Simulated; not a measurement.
System: PbF₂, space group Fm-3m (No. 225).

Starting cell:
```yaml
crystal:
  lattice:
    - [0.00000, 2.96985, 2.96985]
    - [2.96985, 0.00000, 2.96985]
    - [2.96985, 2.96985, 0.00000]
  atoms:
    - { symbol: Pb, position: [0.00000, 0.00000, 0.00000] }
    - { symbol: F, position: [0.25000, 0.25000, 0.25000] }
    - { symbol: F, position: [0.75000, 0.75000, 0.75000] }
```

Computed with an electronic-structure code: all atoms of one element of a crystal moved along a line, all else fixed, by plane-wave density functional theory with PAW datasets, free energies less that of the undisturbed cell, pressure positive in compression; scalar-relativistic. Level: LDA, no spin polarisation.

```
       setting                               value
   wave cutoff                              420 eV
        k mesh                               8×8×8
   occupations                            Gaussian
smearing width                             0.05 eV
       k shift              (0, 0, 0) (mesh steps)
         start                            as given
 moved element                                   F
     direction  (0, 0, -1) (Cartesian unit vector)
```

The points at displacement −0.375, −0.125, 0.25 and 0.5 follow from computed ones by symmetry.

What does the calculation give for the energy change, force along the direction (sum over moved atoms), pressure and gap on the k mesh against displacement? The displacement takes the values −0.5000, −0.3750, −0.2500, −0.1250, 0.0000, 0.0625, 0.1250, 0.1875, 0.2500, 0.3125, 0.3750, 0.4375, 0.5000 Å.

The energy rises on both sides of the starting structure, which is therefore the lowest of these points. The energy change is 0.1919 eV/cell at displacement −0.5000 Å and 0.1919 eV/cell at 0.5000 Å; the lowest computed point is at displacement 0.0000 Å (0.0000 eV/cell), in a single well. The force along the direction (sum over moved atoms) falls from 1.06 eV/Å at displacement −0.5000 Å to −1.06 eV/Å at 0.5000 Å, and changes sign near 0.00 Å. The pressure goes from 0.524 GPa at displacement −0.5000 Å to 0.524 GPa at 0.5000 Å, not monotonically, with a low of −4.929 GPa at 0.0000 Å, and changes sign near −0.47 Å and 0.47 Å. The gap on the k mesh stays open and runs from 3.974 eV at displacement −0.5000 Å to 3.974 eV at 0.5000 Å, with its largest value, 4.263 eV, at 0.0000 Å.

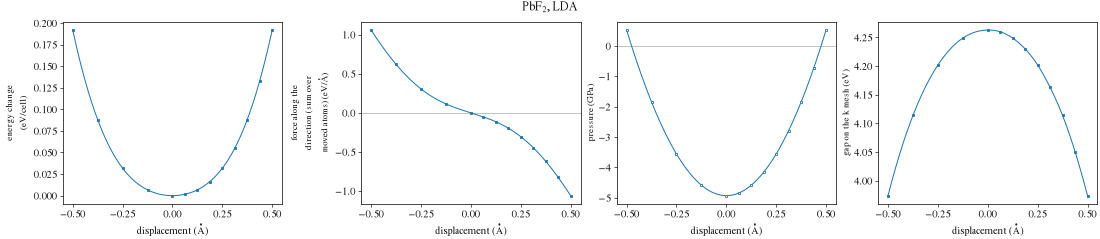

Caveats: reference crystal is not relaxed.

Timing: 9 of the runs behind this (LDA single point; inputs of 3 atoms) took 1.6 to 4.9 s of wall time each (median 4.7 s), on one thread (processor not recorded). The program was a development build.
